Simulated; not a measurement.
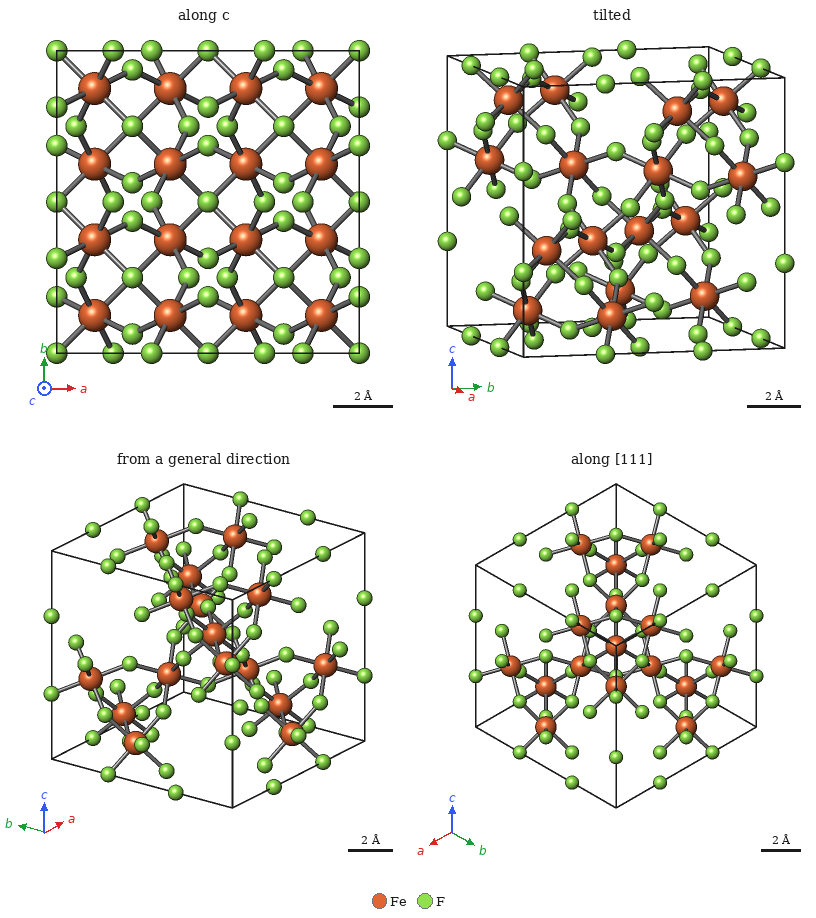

The image is a ball-and-stick drawing of a crystal, viewed along the c axis, slightly off an axis, from a general direction and along [111]. The parallelepiped is the conventional unit cell.

Pairs joined by sticks: F–Fe up to 2.44 Å (cut-off distances).

The composition is FeF3.

> Which atoms are bonded to F?

Each F has two Fe in a bent arrangement at about 1.9 Å.

> Give the coordination environment of Fe.

Six F in an octahedral arrangement at about 1.9 Å.

> How do the bonded atoms link up through the crystal?

The bonds build a three-dimensional framework.

Starting structure: a structure listed in the Materials Project. Earlier steps of the study may have refined or changed the cell and positions. An electronic-structure calculation with the program was run on it.

The run behind this (16 atoms in its input) needed 3.5 min of wall time on one thread of Intel Xeon at 2.7 GHz, with a peak memory of 1.3 GiB. The host was shared, so the time is rough. The program was a development build.
